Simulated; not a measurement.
A structure file:

```yaml
crystal:
  lattice:
    - [9.25864, 0.00000, 0.00000]
    - [-4.62932, 8.01822, 0.00000]
    - [0.00000, 0.00000, 25.00818]
  atoms:
    - { symbol: Sb, position: [0.50000, 0.00000, 0.32275] }
    - { symbol: Sb, position: [0.50000, 0.50000, 0.32275] }
    - { symbol: Sb, position: [0.00000, 0.00000, 0.32275] }
    - { symbol: Sb, position: [0.00000, 0.50000, 0.32275] }
    - { symbol: In, position: [0.16667, 0.83333, 0.36053] }
    - { symbol: In, position: [0.16667, 0.33333, 0.36053] }
    - { symbol: In, position: [0.66667, 0.83333, 0.36053] }
    - { symbol: In, position: [0.66667, 0.33333, 0.36053] }
    - { symbol: Sb, position: [0.62541, 0.81328, 0.47856] }
    - { symbol: Sb, position: [0.66746, 0.33337, 0.48046] }
    - { symbol: Sb, position: [0.18274, 0.81465, 0.47847] }
    - { symbol: Sb, position: [0.18313, 0.37111, 0.47831] }
    - { symbol: In, position: [0.32953, 0.66610, 0.55419] }
    - { symbol: In, position: [0.31690, 0.15997, 0.49089] }
    - { symbol: In, position: [0.83919, 0.68365, 0.49273] }
    - { symbol: In, position: [0.84043, 0.15622, 0.49316] }
    - { symbol: H, position: [0.08993, 0.08393, 0.67725] }
    - { symbol: Si, position: [0.11028, 0.01125, 0.62641] }
    - { symbol: H, position: [0.10399, 0.84952, 0.63708] }
    - { symbol: H, position: [0.97590, 0.98535, 0.58794] }
    - { symbol: H, position: [0.27618, 0.13066, 0.60229] }
```

> Say what kind of structure these coordinates give.

Formula: In8SiSb8H4. Content of the cell: 8 In, 1 Si, 8 Sb, 4 H (Z = 1). About every H there is one Si at 1.49 to 1.50 Å. About every Si there are four H in a tetrahedral arrangement at 1.49 to 1.50 Å.

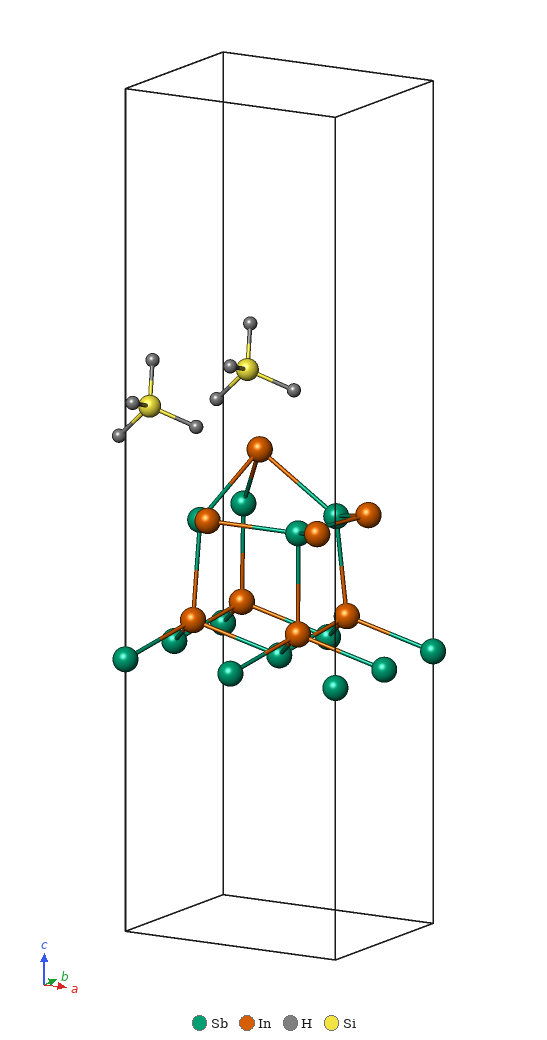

View slightly off an axis, drawn as a ball-and-stick model. The frame is the simulation cell; atoms at its boundary are shown with their periodic copies. Finite groups of bonded atoms are drawn whole.

Its origin is a structure based on an entry of the Crystallography Open Database, from which, or from its relaxed cell, a slab was cut and an adsorbate added. The atoms were relaxed in a fixed cell with DFT PBE+D3(BJ), scalar-relativistic, plane waves, PAW, but for eight held in place.

The PBE+D3(BJ) relaxation behind this (21 atoms in its input) took 16 min of wall time on 4 threads of Arm Neoverse V2, with a peak memory of 4.9 GiB. Launch command: `dft run input.yaml --threads 4 --pin off --max-ram 10240MiB --backend cpu --events-out ev --progress --plain --runs-dir out`. The host was shared with other jobs. The program was a development build.
